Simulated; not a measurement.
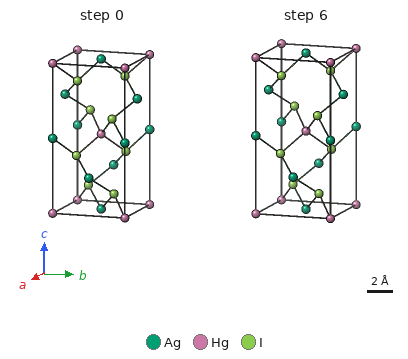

The structure of a crystal of Ag$_{2}$HgI$_{4}$ (built on the measured structure type) before (left) and after (right) a relaxation, at one scale.

The picture is a ball-and-stick view of the conventional cell (2 times the calculation's cell), seen slightly off an axis. Lengths and directions refer to the drawn axes.

Computed with DFT, PBE, plane waves, PAW. Set-up: plane-wave cutoff 420 eV; k-point mesh 6 × 6 × 6; occupations fermi dirac; smearing width 0.02 eV; no spin polarisation; cell and atoms relaxed; force threshold 0.005 eV/Å.

Question: What changed between the two?

Answer: Over 5 accepted moves (6 points after the start) the energy falls by 0.245 eV per cell of the calculation. Largest force component: 0.32 eV/Å at the start, 0.0027 eV/Å at the end. The pressure goes from 3.22 to −0.02 GPa. The SCF was repeated once at an unchanged geometry on a basis and grid sized afresh for the cell, which shifted the energy by 3.6 meV per cell of the calculation at most. The largest moves relative to the cell, 0.017 Å, are those of I atoms. Ag and Hg stay in place. The drawn cell changes as follows: a = b 6.317 → 6.531 Å (+3.4 %), c 12.633 → 13.159 Å (+4.2 %); the volume changes by +11.3 %. Among the contacts that change: Hg–I 2.774 → 2.874 Å, Ag–I 2.774 → 2.868 Å. The space group stays I-4 (No. 82).

The PBE relaxation behind this (7 atoms in its input) took 2.2 min of wall time on 2 threads of AMD EPYC 7R13 (Zen 3), with a peak memory of 1.1 GiB. Launch command: `dft run input.yaml --threads 2 --pin off --max-ram 18432MiB --backend cpu --events-out ev --progress --plain --runs-dir out`. The host was shared with other jobs. The program was a development build.
